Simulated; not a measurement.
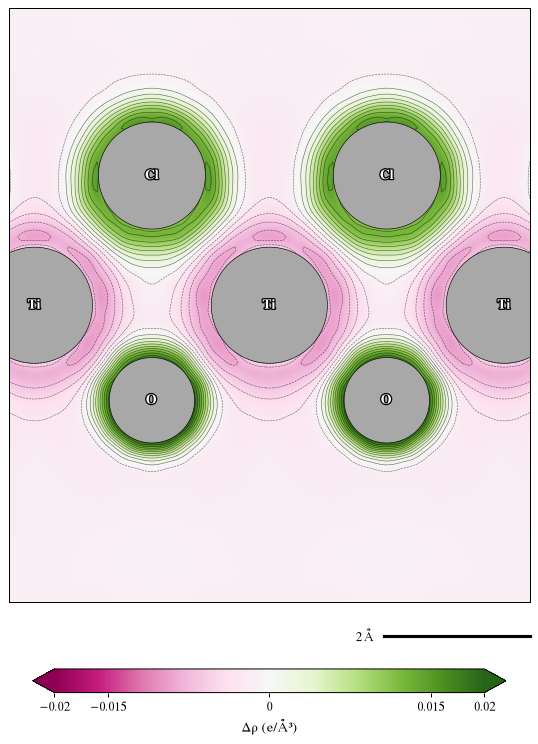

TiClO. Difference of the valence pseudo-densities of two functionals at the same geometry, on the (010) plane of the calculation cell: one of LDA and PBE less the other.

Both computed with an electronic-structure code (plane waves, PAW), on the same k-point mesh. Grey discs cover the atomic cores.

```
Ti Cl O
1.0
     3.22952    0.00000    0.00000
     0.00000    3.98691    0.00000
     0.00000    0.00000    7.46743
Ti Cl O
2 2 2
Direct
  0.00000 0.50000 0.90650
  0.50000 0.00000 0.09350
  0.50000 0.50000 0.66772
  0.00000 0.00000 0.33228
  0.00000 0.00000 0.91856
  0.50000 0.50000 0.08144
```

### Which was subtracted from which, and what does the map show?

It is PBE less LDA. Against LDA, PBE gives less density around Ti (−0.006 e/Å³ on average at 1.1 Å from the nucleus), more density around Cl (+0.012 e/Å³ on average at 0.9 Å from the nucleus), more density around O (+0.008 e/Å³ on average at 0.7 Å from the nucleus) and a change of −0.008 e/Å³ at the midpoint of Ti–O.

Time and hardware: of two timed runs behind this (inputs of 6 atoms), the shorter needed 1.8 min of wall time and the longer 1.9 min, on one thread of Arm Neoverse V2. Among them: LDA single point, 1.9 min. The hosts were shared with other jobs. The program was a development build.
